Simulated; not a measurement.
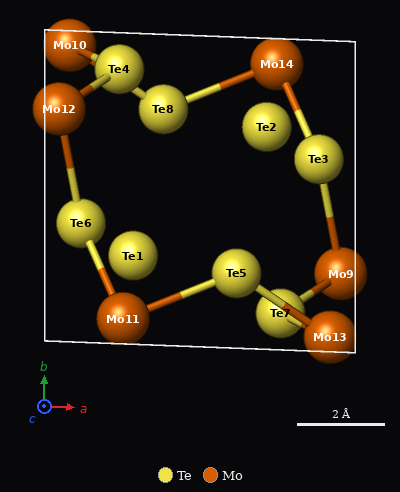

**Figure 1.** The structure (ball-and-stick view of the cell of the calculation, along the c axis; atoms are numbered from 1 in the order of the input).

## Band-structure calculation of Mo$_{3}$Te$_{4}$ (part 1 of 2)

Mo$_{3}$Te$_{4}$ (14 atoms in the cell), computed with DFT r2SCAN, scalar-relativistic, plane waves, PAW, no spin polarisation.

The structure derives from an entry of the Crystallography Open Database. Figures and captions count atoms from 1; the log counts them from 0 in places.

### The input
```yaml
crystal:
  lattice:
    - [5.1695365446, 2.9846333156, 3.9901959847]
    - [-5.1695365446, 2.9846333156, 3.9901959847]
    - [0.0, -5.9692666312, 3.9901959847]
  atoms:
    - { symbol: Te, position: [0.2850174739, 0.2850174739, 0.2850174739] }
    - { symbol: Te, position: [0.7149825261, 0.7149825261, 0.7149825261] }
    - { symbol: Te, position: [0.8825924329, 0.6176155941, 0.2407345651] }
    - { symbol: Te, position: [0.2407345651, 0.8825924329, 0.6176155941] }
    - { symbol: Te, position: [0.6176155941, 0.2407345651, 0.8825924329] }
    - { symbol: Te, position: [0.1174075671, 0.3823844059, 0.7592654349] }
    - { symbol: Te, position: [0.7592654349, 0.1174075671, 0.3823844059] }
    - { symbol: Te, position: [0.3823844059, 0.7592654349, 0.1174075671] }
    - { symbol: Mo, position: [0.9531533256, 0.2526286023, 0.0808683259] }
    - { symbol: Mo, position: [0.0808683259, 0.9531533256, 0.2526286023] }
    - { symbol: Mo, position: [0.2526286023, 0.0808683259, 0.9531533256] }
    - { symbol: Mo, position: [0.0468466744, 0.7473713977, 0.9191316741] }
    - { symbol: Mo, position: [0.9191316741, 0.0468466744, 0.7473713977] }
    - { symbol: Mo, position: [0.7473713977, 0.9191316741, 0.0468466744] }
basis:
  ecutwfc: 500
kpoints:
  mp_grid: { grid: [6, 6, 6] }
  band_path:
    path:
      - [[0.0, 0.0, 0.0], [0.5, 0.0, 0.0], [0.5, -0.5, 0.5], [0.4645562, -0.5354438, 0.4645562]]
      - [[0.4645562, 0.4645562, 0.4645562], [0.0, 0.0, 0.0], [0.5, -0.5, 0.0]]
    npoints: 10
hamiltonian:
  xc: r2scan
scf:
  occupations: { method: gaussian, width: 0.1 }
  n_extra_bands: 35
output:
  forces: true
  stress: true
  eigenvalues: true
  populations: true
  dos: { projected: true, de: 0.02, nscf_kmesh: { grid: [9, 9, 9] } }
  bader: false
  write_density: true
  write_potential: true
  elf: true
  volumetric_format: npy
```

Launch command:
```bash
dft run input.yaml --threads 4 --pin off --max-ram 10240MiB --backend cpu --events-out ev --progress --plain --runs-dir out
```

### What the program printed
```
scf.n_extra_bands = 35 over 106 filled bands (N_el = 212.0): the run solves 141 bands
Engine: dft, aarch64-unknown-linux-gnu
Pseudopotentials: kind: paw
Pseudopotential: Te, paw, valence charge 16, recommended cutoff 500 eV (meta_gga), Te.paw
Pseudopotential: Mo, paw, valence charge 14, recommended cutoff 500 eV (meta_gga), Mo.paw
Functional definition: r2SCAN
  parameter k0 = 0.174
  parameter k1 = 0.065
  parameter a1 = 4.9479
  exchange = r2scan_x(k0 = k0, k1 = k1, a1 = a1)
  correlation = r2scan_c
Crystal: 14 atoms, lattice volume = 369.392 Å³
Basis set: ecut = 500 eV, 9309 PW (Γ), exchange–correlation on 216×216×216 points (64 copies of the dense FFT grid, shifted against one another)
Bands: 141, of which v1, the nominal top of the filled ones, is band 106 counted from 1 (105 counted from 0)
Symmetry: 6 space group operations
Space group: R-3 (ITA 148), of the structure as read, at distance tolerance 7.2e-5 Å
k-points: 40 of 216
Non-local potential: Te, projectors of the file, l = 0: 2, l = 1: 2, l = 2: 2, l = 3: 2
Non-local potential: Mo, projectors of the file, l = 0: 3, l = 1: 2, l = 2: 2, l = 3: 1
PAW form: soft (Blöchl's): semilocal exchange-correlation on the pseudo side does not see the compensation charge
PAW frozen core: Te, regenerated for the run's functional (the file was generated under x = pbe(κ = 0.804, μ = 0.2195149727645171), c = pbe(β = 0.06672455060314922))
PAW frozen core: Mo, regenerated for the run's functional (the file was generated under x = pbe(κ = 0.804, μ = 0.2195149727645171), c = pbe(β = 0.06672455060314922))
PAW one-centre angular grid: Te, 590 points (default); XC on 160 Gauss nodes
PAW one-centre angular grid: Mo, 590 points (default); XC on 160 Gauss nodes
Initial density: superposition of atomic densities (neutral atoms: chi_scale 0, normalization atom), corrected by the library's trained network
Initial wavefunctions: pseudopotential atomic-orbital guess
Functional: x = r2scan, c = r2scan; τ floored in thin density (d = 2e-4 eV/Å³)
SCF iter   1: F=—  HF=-85768.274462 eV  |F-HF|=—  |Δ(HF+E_count)|=         —  Δρ=8.50e-3  dr2=3.40e-1  dr2_τ=1.51e-1  ethr=1.77e-3  ⟨swp⟩=5.7  Hψ=21026  notcnv=0  defer=333
preconditioner: auto → LDOS  [metal: Δε(μ)=0.012 eV  Ē_g=8.693 eV  σ=0.100 eV  W_gap=0.07  n_scr=86 (ndim 8)  ℏωp=17.7 eV  f_vac=0.069  D(μ)=4.54/eV (n_scr^D=18)  β→1.0]
SCF iter   2: F=—  HF=-85768.425528 eV  |F-HF|=—  |Δ(HF+E_count)|=   1.51e-1  Δρ=5.50e-3  dr2=2.11e-1  dr2_τ=3.34e-2  ethr=1.60e-4  ⟨swp⟩=2.0  Hψ=9245  notcnv=0  defer=1075
SCF iter   3: F=—  HF=-85768.385648 eV  |F-HF|=—  |Δ(HF+E_count)|=   3.99e-2  Δρ=1.16e-3  dr2=5.78e-3  dr2_τ=4.99e-4  ethr=9.93e-5  ⟨swp⟩=2.0  Hψ=7010  notcnv=0  defer=1075
SCF iter   4: F=—  HF=-85768.385981 eV  |F-HF|=—  |Δ(HF+E_count)|=   3.33e-4  Δρ=3.74e-4  dr2=1.22e-3  dr2_τ=6.75e-5  ethr=2.73e-6  ⟨swp⟩=2.0  Hψ=6970  notcnv=0  defer=1075
SCF iter   5: F=—  HF=-85768.385837 eV  |F-HF|=—  |Δ(HF+E_count)|=   1.43e-4  Δρ=7.67e-5  dr2=3.07e-5  dr2_τ=2.61e-6  ethr=5.74e-7  ⟨swp⟩=2.0  Hψ=6703  notcnv=0  defer=1075
SCF iter   6: F=—  HF=-85768.386272 eV  |F-HF|=—  |Δ(HF+E_count)|=   4.35e-4  Δρ=2.61e-5  dr2=2.65e-6  dr2_τ=1.31e-7  ethr=1.45e-8  ⟨swp⟩=3.0  Hψ=10173  notcnv=0  defer=1075
SCF iter   7: F=—  HF=-85768.386274 eV  |F-HF|=—  |Δ(HF+E_count)|=   1.09e-6  Δρ=9.46e-6  dr2=3.06e-7  dr2_τ=2.26e-8  ethr=1.25e-9  ⟨swp⟩=2.0  Hψ=7370  notcnv=0  defer=1075
SCF iter   8: F=-85768.386274 eV  HF=-85768.386274 eV  |F-HF|=1.72e-8  |Δ(HF+E_count)|=   1.26e-7  Δρ=2.63e-6  dr2=1.28e-8  dr2_τ=1.14e-9  ethr=4.72e-11  ⟨swp⟩=17.4  Hψ=44572  notcnv=0
SCF 1 converged in 8 iterations: F = -85768.386274 eV  dr2 = 1.28e-8
  greatest PAW one-centre occupation: 0.997 electrons in one spin orbital (limit 2), on the Te atom at site 1 (counted from 0), in its partial waves of l = 2
```

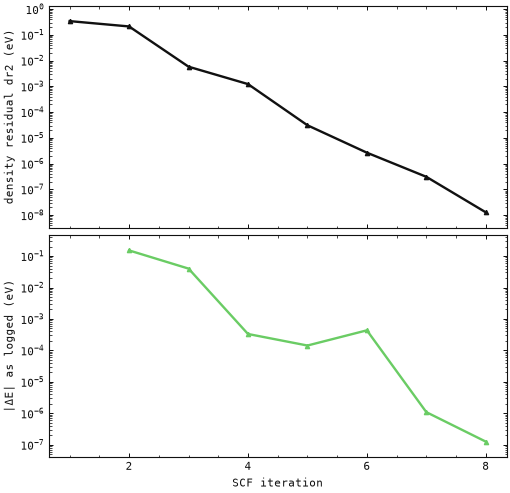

**Figure 2.** Convergence of the self-consistent field: density residual dr2 and size of the energy change against the SCF iteration. The residual falls at every step.

```
NSCF: frozen V_eff on 52 k-points
NSCF: frozen V_eff on 125 k-points
SCF converged after 8 iterations
Free energy (F): -85768.386274 eV
Harris-Foulkes:  -85768.386274 eV  (|F-HF|=1.72e-8)
Internal energy: -85768.362266 eV  (E = F + TS)
E sigma→0 (E₀):  -85768.374270 eV
Entropy (-TS):   -0.024008 eV (-1.715 meV/atom)
Fermi energy:    11.083555 eV
--- Per-component energies (eV) ---
  E_band       = -3033.707278
  E_kinetic    = 4088.159751
  E_local      = -20804.215690  (includes V_loc(G=0)·N_el)
  E_nonlocal   = -1620.109463
  E_hartree    = 10791.377912
  E_xc         = -1991.513016
  E_vxc        = -2428.535219  (∫ρ·V_xc dr)
  E_paw        = -56800.910343  (= ΣΔE_a)
  E_vpaw       = -4007.615611  (= ΣTr[D̂ρ^β])
  E_aug_tail   = -0.000295  (compensation charges beyond the density's cutoff)
  E_vtau       = 155.855088  (kinetic-family band-sum trace: ∫τ·v_τ [+ j·A + Jᵃ·Aᵃ] dr)
  E_ewald      = -19432.102742
  E_core_change = 0.951622  (= ΣΔE_core)
  E_smearing   = -0.024008  (= −TS)
  E_closure    = 0.000000  (closes the sum)
  Σ components = -85768.386274   (vs F -85768.386274, Δ=0.00e0)
--- Forces (eV/Å), atoms counted from 1 ---
  atom   1  Te    -0.00000000    -0.00000000    -0.17108243
  atom   2  Te     0.00000000     0.00000000     0.17108243
  atom   3  Te    -0.01444038     0.13631228     0.01443485
  atom   4  Te    -0.11082970    -0.08066188     0.01443485
  atom   5  Te     0.12527009    -0.05565040     0.01443485
  atom   6  Te     0.01444038    -0.13631228    -0.01443485
  atom   7  Te     0.11082970     0.08066188    -0.01443485
  atom   8  Te    -0.12527009     0.05565040    -0.01443485
  atom   9  Mo     0.24230093    -0.03849958    -0.13109456
  atom  10  Mo    -0.08780885     0.22908855    -0.13109456
  atom  11  Mo    -0.15449208    -0.19058897    -0.13109456
  atom  12  Mo    -0.24230093     0.03849958     0.13109456
  atom  13  Mo     0.08780885    -0.22908855     0.13109456
  atom  14  Mo     0.15449208     0.19058897     0.13109456
  max |Σ_I F_I| component: 5.55e-17 eV/Å
--- Stress (GPa, compression-positive) ---
       -0.937058       0.000000       0.000000
       -0.000000      -0.937058      -0.000000
        0.000000      -0.000000      -1.082640
  P = ⅓ Tr σ = -0.9856 GPa (-9.856 kbar)
--- Band table (eV; the first three rows and the last of 40) ---
  k-point 0: bands = ["-51.5283", "-51.4191", "-51.3910", "-51.3910", "-51.3380", "-51.3380", "-26.3443", "-26.3442", "-26.3442", "-26.3389", "-26.3380", "-26.3380", "-26.3290", "-26.3276", "-26.3259", "-26.3259", "-26.3253", "-26.3253", "-26.3244", "-26.3172", "-26.3172", "-26.3156", "-26.3146", "-26.3146", "-26.2778", "-26.2778", "-26.2763", "-26.2757", "-26.2757", "-26.2749", "-26.2691", "-26.2691", "-26.2678", "-26.2678", "-26.2668", "-26.2668", "-26.2320", "-26.2320", "-26.2319", "-26.2319", "-26.2146", "-26.2146", "-26.2136", "-26.2136", "-26.2093", "-26.2090", "-25.2986", "-25.1575", "-25.1040", "-25.1000", "-25.1000", "-25.0876", "-25.0876", "-24.7591", "-24.7591", "-24.7004", "-24.5341", "-24.5341", "-24.5242", "-24.5184", "-24.4412", "-24.4412", "-24.4375", "-24.4375", "-1.6028", "-0.2780", "-0.2780", "-0.1388", "0.0142", "0.0315", "0.0315", "0.3747", "5.9417", "5.9417", "6.1322", "6.5065", "6.5065", "6.6467", "7.0486", "7.1109", "7.2009", "7.2009", "7.6118", "7.6118", "7.7388", "8.0681", "8.0681", "8.3384", "8.7445", "8.7445", "9.2242", "9.3350", "9.3696", "9.3696", "9.5625", "9.6679", "9.6679", "9.7367", "9.7367", "10.0430", "10.1718", "10.1718", "10.4770", "10.8887", "10.8887", "10.9650", "11.6475", "11.6475", "12.8359", "12.8359", "12.9353", "12.9353", "13.1743", "13.3383", "13.7058", "13.8955", "13.8955", "14.1127", "14.1127", "14.2880", "14.4303", "14.4303", "14.4572", "14.8272", "14.8272", "15.7415", "15.7468", "16.9882", "16.9882", "17.4051", "17.4051", "17.4219", "17.5244", "18.1062", "18.2479", "19.0176", "19.0176", "19.0599", "19.0599", "19.1532", "19.8006"]
```

The r2SCAN single point behind this (14 atoms in its input) took 11 min (wall time) on 4 threads of Arm Neoverse N1, with a peak memory of 5.3 GiB. The host was shared, so the time is rough. The program was a development build.
